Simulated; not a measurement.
## CuO: single-point calculation

CuO (4 atoms in the cell), computed with DFT r2SCAN+U, scalar-relativistic, plane waves, PAW, Ueff = 4 eV on Cu d, spin-polarised.

The structure derives from a Materials Project entry. Figures and captions count atoms from 1; the log counts them from 0 in places.

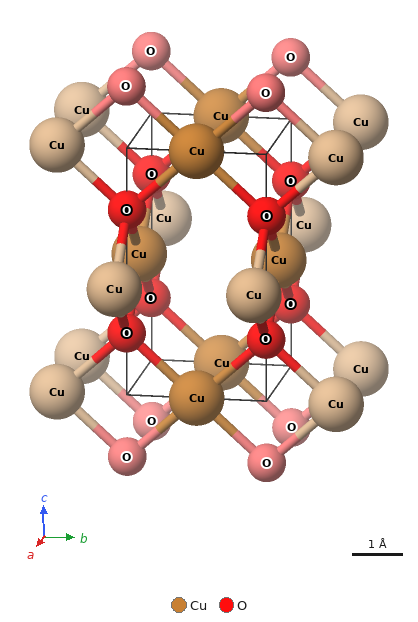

**Figure 1.** The input geometry (ball-and-stick view of the cell of the calculation, seen slightly off an axis; neighbours outside the cell are drawn fainter). An atom can appear more than once, as a periodic image.

### Key numbers

```tsv
quantity	value
outcome	converged
space group (tolerance 0.01 Å)	C2/c (15)
electrons treated	50
free energy	−14396.0834 eV
Fermi energy	11.184 eV
gap on the k-point mesh	0.89 eV
net moment of the cell	0.00 μB
integrated absolute moment	1.70 μB
pressure	1.49 GPa
largest force (length of the vector)	0.016 eV/Å
hardware	1 thread of Intel Xeon @ 2.70GHz, 189 GiB of memory available, shared host
wall time	55 s
peak memory	0.68 GiB
```

### Notes

The electronic state found may not be the lowest one. Warnings of the run: no lower state was ruled out.

### Input
```yaml
crystal:
  lattice:
    - [2.8795009639, 0.0, 0.0]
    - [0.039072758, 2.8792794796, 0.0]
    - [0.0174953863, 0.0172449008, 5.1763391994]
  atoms:
    - { symbol: Cu, position: [0.5, 0.0, 0.5], spin: -1.0 }
    - { symbol: Cu, position: [0.0, 0.5, 0.0], spin: 1.0 }
    - { symbol: O, position: [0.00157603, 0.99832822, 0.2501129] }
    - { symbol: O, position: [0.99842397, 0.00167178, 0.7498871] }
basis:
  ecutwfc: 500
kpoints:
  mp_grid: { grid: [6, 6, 4] }
hamiltonian:
  xc: r2scan
  hubbard: { sites: [{ species: Cu, l: d, u_eff: 4.0 }] }
scf:
  occupations: { method: gaussian, width: 0.1 }
  lower_state_search: "off"
output:
  forces: true
  stress: true
  eigenvalues: true
  populations: true
magnetization:
  spin_polarized: true
```

Command:
```bash
dft run input.yaml --threads 1 --pin off --max-ram 2560MiB --backend cpu --events-out ev --progress --plain --runs-dir out
```

### The program's output
```
Cu: projections on atomic orbitals take those of the free atom [Ne] 3s2 3p6 3d10 4s1, of charge +0.00 (hamiltonian.pseudopotentials.projection_atoms); the dataset's partial waves leave at most 2.0e-6 of an orbital's norm unspanned inside its sphere
O: projections on atomic orbitals take those of the free atom [He] 2s2 2p4, of charge +0.00 (hamiltonian.pseudopotentials.projection_atoms); the dataset's partial waves leave at most 1.9e-8 of an orbital's norm unspanned inside its sphere
Engine: dft, x86_64-unknown-linux-gnu
Pseudopotentials: kind: paw
Pseudopotential: Cu, paw, valence charge 19, recommended cutoff 500 eV (meta_gga), Cu.paw
Pseudopotential: O, paw, valence charge 6, recommended cutoff 500 eV (meta_gga), O.paw
Functional definition: r2SCAN
  parameter k0 = 0.174
  parameter k1 = 0.065
  parameter a1 = 4.9479
  exchange = r2scan_x(k0 = k0, k1 = k1, a1 = a1)
  correlation = r2scan_c
Crystal: 4 atoms, lattice volume = 42.916 Å³
Basis set: ecut = 500 eV, 1087 PW (Γ), exchange–correlation on 96×96×160 points (64 copies of the dense FFT grid, shifted against one another)
Bands: 32, of which v1, the nominal top of the filled ones, is band 25 counted from 1 (24 counted from 0)
Symmetry: 2 space group operations
Space group: P-1 (ITA 2), of the structure as read, at distance tolerance 3.5e-5 Å
Magnetic group: BNS 2.4 (UNI 4), of the structure as read, at distance tolerance 3.5e-5 Å
k-points: 76 of 144
Non-local potential: Cu, projectors of the file, l = 0: 3, l = 1: 2, l = 2: 3, l = 3: 1
Non-local potential: O, projectors of the file, l = 0: 2, l = 1: 2, l = 2: 1
PAW form: soft (Blöchl's): semilocal exchange-correlation on the pseudo side does not see the compensation charge
PAW frozen core: Cu, regenerated for the run's functional (the file was generated under x = pbe(κ = 0.804, μ = 0.2195149727645171), c = pbe(β = 0.06672455060314922))
PAW frozen core: O, regenerated for the run's functional (the file was generated under x = pbe(κ = 0.804, μ = 0.2195149727645171), c = pbe(β = 0.06672455060314922))
PAW one-centre angular grid: Cu, 590 points (default); XC on 160 Gauss nodes
PAW one-centre angular grid: O, 302 points (default); XC on 160 Gauss nodes
Initial density: superposition of atomic densities (chi_scale 0.1, normalization cell, long waves kept (reshape's long-wave potential 0.00 eV rms))
Starting moments: Σ|m| = 2 μB on 2 of 4 sites
Starting magnetic order: compensated ferrimagnet; no operation exchanges its spin sublattices
Initial wavefunctions: pseudopotential atomic-orbital guess
Functional: x = r2scan, c = r2scan; τ floored in thin density (d = 2e-4 eV/Å³)
iter 1 solved again at ethr=2.48e-3 eV; its pass at ethr=3.10e-3 eV (dr2=1.24e0 eV) is discarded
SCF iter   1: F=-14394.330360 eV  HF=-14394.512758 eV  |F-HF|=1.82e-1  |Δ(HF+E_count)|=         —  Δρ=8.60e-2 (↑8.58e-2 ↓8.60e-2)  dr2=1.25e0  dr2_τ=2.85e-2  dr2_m=2.39e0  M=0.000 μB ∫|m|=0.614 μB  β_m=0.30  ethr=2.48e-3  ⟨swp⟩=1.6  Hψ=24092  notcnv=0
preconditioner: auto → Kerker (q_TF=auto, 2.799 Å⁻¹)  [metal: Δε(μ)=0.087 eV  Ē_g=15.127 eV  σ=0.100 eV  W_gap=0.39  n_scr=16 (ndim 8)  ℏωp=33.1 eV  f_vac=0.003  D(μ)=0.95/eV (n_scr^D=2)]
spin=Collinear: Kerker preconditioning applied to the charge; magnetization (m = ρ↑ − ρ↓) channel mixes plain (no charge-response kernel on spin).
SCF iter   2: F=-14395.506329 eV  HF=-14394.827239 eV  |F-HF|=6.79e-1  |Δ(HF+E_count)|=   3.14e-1  Δρ=5.01e-2 (↑5.01e-2 ↓5.01e-2)  dr2=1.75e-1  dr2_τ=1.31e-2  dr2_m=8.37e-1  M=-0.000 μB ∫|m|=0.794 μB  β_m=0.30  ethr=2.48e-3  ⟨swp⟩=2.1  Hψ=8041  notcnv=0  defer=2  κ⁻¹=1.0e0(r=1)
SCF iter   3: F=-14395.615845 eV  HF=-14395.200772 eV  |F-HF|=4.15e-1  |Δ(HF+E_count)|=   3.74e-1  Δρ=3.22e-2 (↑3.22e-2 ↓3.22e-2)  dr2=1.52e-1  dr2_τ=4.86e-3  dr2_m=3.02e-1  M=-0.000 μB ∫|m|=0.919 μB  β_m=0.30  ethr=3.50e-4  ⟨swp⟩=2.5  Hψ=8987  notcnv=0  defer=235  κ⁻¹=5.1e-3(r=2)
SCF iter   4: F=-14395.751461 eV  HF=-14395.542756 eV  |F-HF|=2.09e-1  |Δ(HF+E_count)|=   3.42e-1  Δρ=1.56e-2 (↑1.56e-2 ↓1.54e-2)  dr2=2.23e-2  dr2_τ=1.57e-3  dr2_m=8.49e-2  M=0.001 μB ∫|m|=1.076 μB  β_m=0.30  ethr=3.05e-4  ⟨swp⟩=2.1  Hψ=8533  notcnv=0  defer=235  κ⁻¹=2.8e-3(r=3)
SCF iter   5: F=-14395.853178 eV  HF=-14395.674549 eV  |F-HF|=1.79e-1  |Δ(HF+E_count)|=   1.32e-1  Δρ=1.23e-2 (↑1.23e-2 ↓1.23e-2)  dr2=6.62e-2  dr2_τ=9.34e-4  dr2_m=4.24e-2  M=0.002 μB ∫|m|=1.269 μB  β_m=1.00  ethr=4.47e-5  ⟨swp⟩=2.4  Hψ=9214  notcnv=0  defer=284  κ⁻¹=3.1e-4(r=4)
SCF iter   6: F=-14395.944904 eV  HF=-14395.778333 eV  |F-HF|=1.67e-1  |Δ(HF+E_count)|=   1.04e-1  Δρ=1.07e-2 (↑1.05e-2 ↓1.07e-2)  dr2=6.81e-2  dr2_τ=3.31e-4  dr2_m=2.75e-2  M=0.001 μB ∫|m|=1.461 μB  β_m=1.00  ethr=4.47e-5  ⟨swp⟩=2.0  Hψ=10155  notcnv=0  defer=310  κ⁻¹=1.6e-4(r=5)
SCF iter   7: F=-14395.957901 eV  HF=-14395.877487 eV  |F-HF|=8.04e-2  |Δ(HF+E_count)|=   9.92e-2  Δρ=1.23e-2 (↑1.22e-2 ↓1.23e-2)  dr2=1.64e-1  dr2_τ=5.30e-4  dr2_m=1.70e-2  M=0.000 μB ∫|m|=1.584 μB  β_m=1.00  ethr=4.47e-5  ⟨swp⟩=2.0  Hψ=9604  notcnv=0  defer=318  κ⁻¹=9.2e-5(r=6)
SCF iter   8: F=-14395.920292 eV  HF=-14395.952987 eV  |F-HF|=3.27e-2  |Δ(HF+E_count)|=   7.55e-2  Δρ=1.29e-2 (↑1.29e-2 ↓1.29e-2)  dr2=2.10e-1  dr2_τ=7.06e-4  dr2_m=5.32e-3  M=0.000 μB ∫|m|=1.640 μB  β_m=1.00  ethr=4.47e-5  ⟨swp⟩=2.0  Hψ=9639  notcnv=0  defer=318  κ⁻¹=3.8e-5(r=7)
SCF iter   9: F=-14395.841591 eV  HF=-14396.042764 eV  |F-HF|=2.01e-1  |Δ(HF+E_count)|=   8.98e-2  Δρ=1.68e-2 (↑1.67e-2 ↓1.68e-2)  dr2=3.62e-1  dr2_τ=1.22e-3  dr2_m=5.06e-3  M=0.000 μB ∫|m|=1.687 μB  β_m=0.30  ethr=4.47e-5  ⟨swp⟩=2.0  Hψ=5636  notcnv=0  defer=318
Mixer restart at iter 9: flushing history
spin-set hold released at iteration 9 (site moments contracting): the magnetisation degrees of freedom join the quasi-Newton model from the next iteration; the mixer history was flushed
SCF iter  10: F=-14396.047745 eV  HF=-14396.042377 eV  |F-HF|=5.37e-3  |Δ(HF+E_count)|=   3.87e-4  Δρ=6.96e-3 (↑6.96e-3 ↓6.94e-3)  dr2=7.25e-2  dr2_τ=6.37e-4  dr2_m=1.02e-3  M=0.000 μB ∫|m|=1.677 μB  β_m=0.30  ethr=4.47e-5  ⟨swp⟩=2.0  Hψ=9872  notcnv=0  defer=320  κ⁻¹=1.0e0(r=1)
SCF iter  11: F=-14396.075281 eV  HF=-14396.070804 eV  |F-HF|=4.48e-3  |Δ(HF+E_count)|=   2.84e-2  Δρ=4.16e-3 (↑4.16e-3 ↓4.15e-3)  dr2=2.10e-2  dr2_τ=1.04e-4  dr2_m=1.28e-3  M=0.000 μB ∫|m|=1.692 μB  β_m=0.30  ethr=4.47e-5  ⟨swp⟩=2.3  Hψ=9210  notcnv=0  defer=326  κ⁻¹=3.4e-2(r=2)
SCF iter  12: F=-14396.080944 eV  HF=-14396.081674 eV  |F-HF|=7.30e-4  |Δ(HF+E_count)|=   1.09e-2  Δρ=3.10e-3 (↑3.10e-3 ↓3.08e-3)  dr2=8.04e-3  dr2_τ=7.79e-5  dr2_m=1.38e-3  M=0.000 μB ∫|m|=1.708 μB  β_m=0.30  ethr=4.21e-5  ⟨swp⟩=2.4  Hψ=7652  notcnv=0  defer=326  κ⁻¹=3.5e-3(r=3)
SCF iter  13: F=-14396.082860 eV  HF=-14396.081749 eV  |F-HF|=1.11e-3  |Δ(HF+E_count)|=   7.47e-5  Δρ=1.50e-3 (↑1.50e-3 ↓1.49e-3)  dr2=1.20e-3  dr2_τ=2.28e-5  dr2_m=3.74e-4  M=0.000 μB ∫|m|=1.723 μB  β_m=0.30  ethr=1.61e-5  ⟨swp⟩=2.0  Hψ=8768  notcnv=0  defer=326  κ⁻¹=1.1e-3(r=4)
SCF iter  14: F=-14396.083257 eV  HF=-14396.082739 eV  |F-HF|=5.18e-4  |Δ(HF+E_count)|=   9.90e-4  Δρ=7.96e-4 (↑7.86e-4 ↓7.96e-4)  dr2=4.86e-4  dr2_τ=3.42e-6  dr2_m=5.58e-7  M=0.000 μB ∫|m|=1.723 μB  β_m=0.30  ethr=2.39e-6  ⟨swp⟩=2.0  Hψ=8417  notcnv=0  defer=326  κ⁻¹=1.0e-4(r=5)
SCF iter  15: F=-14396.083374 eV  HF=-14396.083371 eV  |F-HF|=2.40e-6  |Δ(HF+E_count)|=   6.32e-4  Δρ=4.28e-4 (↑4.22e-4 ↓4.28e-4)  dr2=1.40e-4  dr2_τ=1.23e-6  dr2_m=2.17e-5  M=0.000 μB ∫|m|=1.719 μB  β_m=0.30  ethr=9.72e-7  ⟨swp⟩=2.0  Hψ=8794  notcnv=0  defer=326  κ⁻¹=3.3e-5(r=6)
SCF iter  16: F=-14396.083382 eV  HF=-14396.083394 eV  |F-HF|=1.15e-5  |Δ(HF+E_count)|=   2.25e-5  Δρ=2.84e-4 (↑2.83e-4 ↓2.84e-4)  dr2=5.82e-5  dr2_τ=3.84e-7  dr2_m=1.46e-5  M=0.000 μB ∫|m|=1.718 μB  β_m=0.30  ethr=2.80e-7  ⟨swp⟩=1.0  Hψ=5146  notcnv=0  defer=326  κ⁻¹=2.5e-5(r=7)
SCF iter  17: F=-14396.083402 eV  HF=-14396.083393 eV  |F-HF|=8.53e-6  |Δ(HF+E_count)|=   7.52e-7  Δρ=1.17e-4 (↑1.13e-4 ↓1.17e-4)  dr2=7.22e-6  dr2_τ=7.03e-8  dr2_m=1.31e-6  M=0.000 μB ∫|m|=1.717 μB  β_m=0.30  ethr=1.16e-7  ⟨swp⟩=2.0  Hψ=6821  notcnv=0  defer=326  κ⁻¹=3.0e-7(r=8)
SCF iter  18: F=-14396.083404 eV  HF=-14396.083404 eV  |F-HF|=5.31e-7  |Δ(HF+E_count)|=   1.13e-5  Δρ=4.15e-5 (↑4.02e-5 ↓4.15e-5)  dr2=1.37e-6  dr2_τ=1.46e-8  dr2_m=2.04e-8  M=0.000 μB ∫|m|=1.718 μB  β_m=0.30  ethr=1.44e-8  ⟨swp⟩=2.0  Hψ=8360  notcnv=0  defer=326  κ⁻¹=2.7e-6(r=8)
SCF iter  19: F=-14396.083404 eV  HF=-14396.083404 eV  |F-HF|=6.80e-7  |Δ(HF+E_count)|=   1.29e-8  Δρ=2.97e-5 (↑2.88e-5 ↓2.97e-5)  dr2=8.51e-7  dr2_τ=6.40e-9  dr2_m=3.28e-8  M=0.000 μB ∫|m|=1.718 μB  β_m=0.30  ethr=2.73e-9  ⟨swp⟩=2.6  Hψ=7273  notcnv=0  defer=326  κ⁻¹=1.2e-6(r=8)
SCF iter  20: F=-14396.083404 eV  HF=-14396.083404 eV  |F-HF|=1.42e-9  |Δ(HF+E_count)|=   3.23e-7  Δρ=6.70e-6 (↑6.65e-6 ↓6.70e-6)  dr2=4.26e-8  dr2_τ=5.02e-10  dr2_m=5.95e-10  M=0.000 μB ∫|m|=1.718 μB  ethr=2.00e-10  ⟨swp⟩=7.5  Hψ=21273  notcnv=0
SCF 1 converged in 20 iterations: F = -14396.083404 eV  dr2 = 4.26e-8
  greatest PAW one-centre occupation: 1.000 electrons in one spin orbital (limit 2), on the Cu atom at site 1 (counted from 0), in its partial waves of l = 0
```

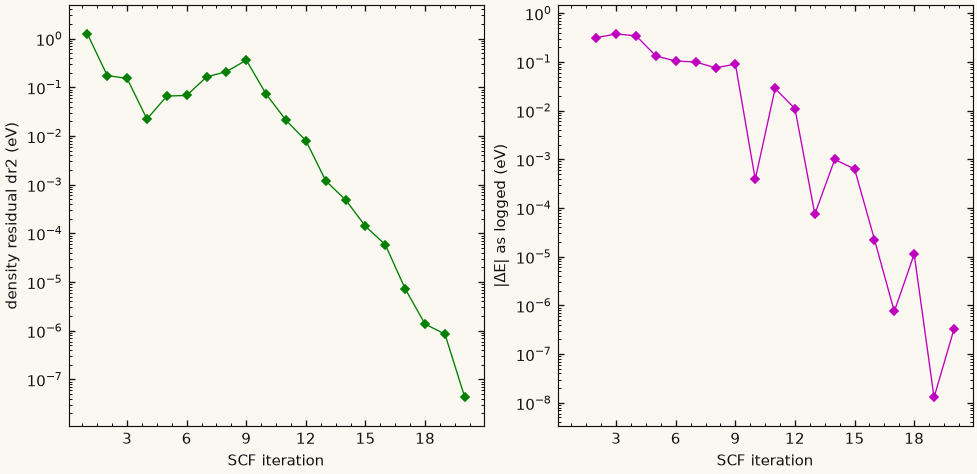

**Figure 2.** Convergence of the self-consistent field: density residual dr2 and size of the energy change against the SCF iteration. The residual falls unevenly and jumps up by a factor of two or more 2 times on the way down.

```
this state was not tested for a lower state beside it, because the mixer in use, unlike msr1, does not test its closes by its own steps (another_mixer; see scf.mixing.algorithm and scf.lower_state_search)
SCF converged after 20 iterations
Magnetization: 0.0000 μB (25.0000 up, 25.0000 down)
Absolute magnetization: 1.7018 μB (∫|ρ↑−ρ↓|, with the PAW one-centre terms)
Spin contamination: 0.9312 ħ² per cell (⟨S²⟩ above its minimum at these occupations)
Per-site moments (μB) at R_I (Å): [(-0.6444829935773084, 0.7983571883277322), (0.6443344903213515, 0.7986000271989621), (0.00014657664615195625, 0.7983571883277322), (0.00014657664615190188, 0.7983571883277323)]
Free energy (F): -14396.083404 eV
Harris-Foulkes:  -14396.083404 eV  (|F-HF|=1.42e-9)
Internal energy: -14396.083404 eV  (E = F + TS)
E sigma→0 (E₀):  -14396.083404 eV
Fermi energy:    11.183566 eV
--- Per-component energies (eV) ---
  E_band       = -1012.706722
  E_kinetic    = 943.802607
  E_local      = -10031.201119  (includes V_loc(G=0)·N_el)
  E_nonlocal   = 879.051252
  E_hartree    = 4345.377674
  E_xc         = -312.166515
  E_vxc        = -456.171952  (∫ρ·V_xc dr)
  E_hubbard    = 1.271453  (on-site DFT+U / exact-exchange correction)
  E_vhub       = -34.663129  (the Hubbard potential's part of the band-sum identity)
  E_paw        = -3665.856825  (= ΣΔE_a)
  E_vpaw       = -1034.700429  (= ΣTr[D̂ρ^β])
  E_aug_tail   = 0.002364  (compensation charges beyond the density's cutoff)
  E_vtau       = 30.402612  (kinetic-family band-sum trace: ∫τ·v_τ [+ j·A + Jᵃ·Aᵃ] dr)
  E_ewald      = -6555.698196
  E_core_change = -0.666098  (= ΣΔE_core)
  E_smearing   = -0.000000  (= −TS)
  E_closure    = -0.000000  (closes the sum)
  Σ components = -14396.083404   (vs F -14396.083404, Δ=0.00e0)
--- Forces (eV/Å), atoms counted from 1 ---
  atom   1  Cu     0.00000000     0.00000000     0.00000000
  atom   2  Cu     0.00000000     0.00000000     0.00000000
  atom   3  O     -0.00013476     0.00179427    -0.01618691
  atom   4  O      0.00013476    -0.00179427     0.01618691
  max |Σ_I F_I| component: 0.00e0 eV/Å
--- Stress (GPa, compression-positive) ---
        1.250638       0.031184       0.008120
        0.031191       1.151276       0.026033
        0.008135       0.026048       2.059083
  P = ⅓ Tr σ = 1.4870 GPa (14.870 kbar)
--- Band table (eV; the first three rows and the last of 152) ---
  k-point 0 ↑: bands = ["-106.5170", "-105.2924", "-62.6773", "-62.6681", "-61.5690", "-61.1988", "-61.1034", "-61.0932", "-9.6817", "-8.3132", "2.1240", "3.2819", "5.0523", "5.2910", "5.3191", "5.8928", "6.0553", "6.3325", "6.5982", "7.2081", "7.2578", "7.7505", "8.0226", "8.6337", "10.7261", "12.7939", "13.0278", "17.9035", "19.0667", "25.4285", "26.6017", "26.6576"]
  k-point 1 ↑: bands = ["-106.5168", "-105.2923", "-62.6773", "-62.6681", "-61.5690", "-61.1988", "-61.1034", "-61.0932", "-9.5110", "-8.5511", "2.6596", "3.3015", "4.8687", "5.2724", "5.3824", "5.8994", "6.0565", "6.0714", "6.5967", "6.7800", "7.1572", "7.9263", "8.2460", "8.5485", "10.4274", "12.8312", "13.6105", "16.5741", "20.8482", "25.6193", "25.8913", "26.9298"]
  k-point 2 ↑: bands = ["-106.5167", "-105.2922", "-62.6773", "-62.6681", "-61.5690", "-61.1988", "-61.1034", "-61.0932", "-9.0665", "-9.0607", "3.3221", "3.8880", "3.9061", "5.2740", "5.5051", "5.8760", "5.9334", "6.0579", "6.4379", "6.5952", "7.2190", "7.2327", "8.8185", "8.9232", "9.9820", "12.6174", "14.9498", "15.1573", "23.4413", "23.4807", "26.1948", "26.2357"]
  k-point 75 ↓: bands = ["-106.5147", "-105.2918", "-62.6892", "-62.6650", "-61.5785", "-61.2114", "-61.1189", "-61.0918", "-8.3257", "-8.1399", "3.8539", "4.1046", "4.2451", "4.2794", "4.5565", "5.4949", "5.9760", "5.9843", "6.1026", "6.4030", "7.8597", "7.9051", "7.9871", "8.4607", "8.9607", "12.1903", "15.3776", "15.5127", "22.6617", "22.8404", "23.2935", "23.3196"]
Occupation matrices written to [file]
--- Löwdin populations: 4 sites ---
  site symbol       q [e]    m [muB]
     0     Cu     17.8738    -0.5751
     1     Cu     17.8742     0.5749
     2      O      7.0063     0.0001
     3      O      7.0063     0.0001
  spilling = 0.004787 (of n_electrons = 50.000000)
```

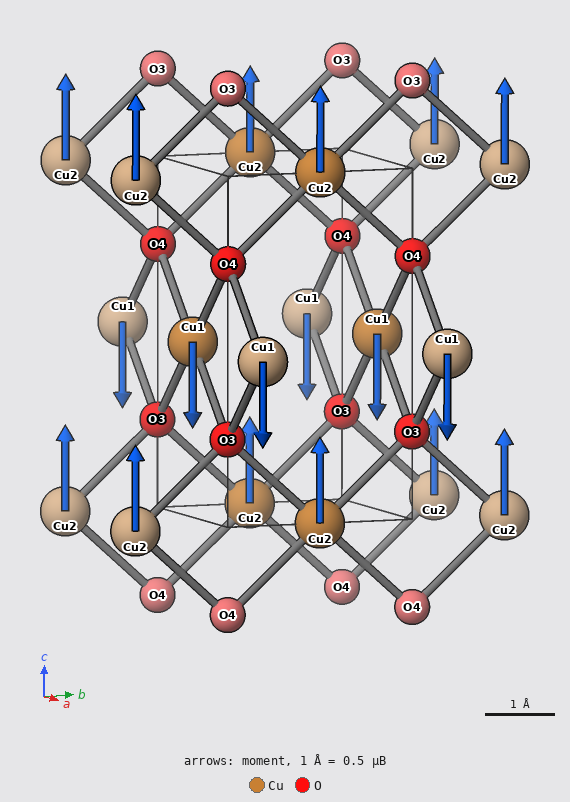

**Figure 3.** Magnetic moments of the sites as blue arrows (ball-and-stick view of the cell of the calculation, seen slightly off an axis; neighbours outside the cell are drawn fainter; atoms are numbered from 1 in the order of the input); small moments hardly show. The run is collinear, so the axis drawn is arbitrary. Site moments: Cu1 (−0.64 μB); Cu2 (0.64 μB). They are counted near the atoms and needn't add up to the moment of the cell.

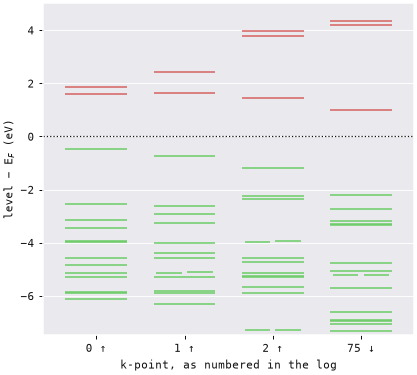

**Figure 4.** Kohn–Sham levels near the Fermi level (dotted) at the few k-points that the log prints; levels within 0.02 eV of each other stand side by side. Among these points the highest filled and lowest empty levels are 1.46 eV apart; the gap on the full mesh, 0.89 eV, has an edge at a point that isn't printed.
